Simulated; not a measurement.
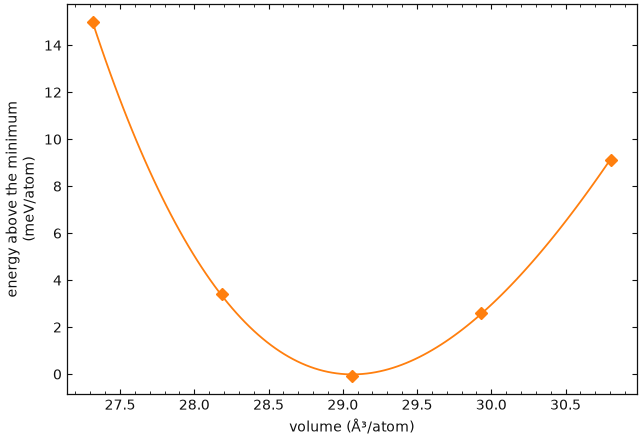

The plot gives the computed energy above the minimum against volume.

Computed with an electronic-structure code: third-order Birch-Murnaghan fit to density functional energies at scaled volumes of the given relaxed cell, shape and atoms relaxed at each volume (as far as symmetry leaves them free); energies count from the fitted minimum; plane waves with PAW datasets, Γ-centred k mesh. Level: PBEsol, no spin polarisation.

> For which of these solids was it computed?
A. BiAu₂, Fd-3m (No. 227)
B. SrTiO₃, I4/mcm (No. 140)
C. Ge₂Sb₂Te₅, P-3m1 (No. 164)

C, Ge₂Sb₂Te₅: energy above the minimum from −0.1 meV/atom to 15.0 meV/atom, V0 29.06 Å³/atom, B0 35.9 GPa. The others give: SrTiO₃, energy above the minimum from 0.0 meV/atom to 120.0 meV/atom, V0 11.76 Å³/atom, B0 182 GPa; BiAu₂, energy above the minimum from 0.0 meV/atom to 150.5 meV/atom, V0 20.89 Å³/atom, B0 122 GPa.

For Ge₂Sb₂Te₅, limits of the calculation: pressure derivative unusual.

Cost: 21 of the runs behind this (inputs of 6 to 10 atoms) took 6.2 s to 2.8 min of wall time each (median 60 s), on 1 to 4 threads of various Arm Neoverse and Intel Xeon processors. The hosts were shared, so the times are rough. The program was a development build.
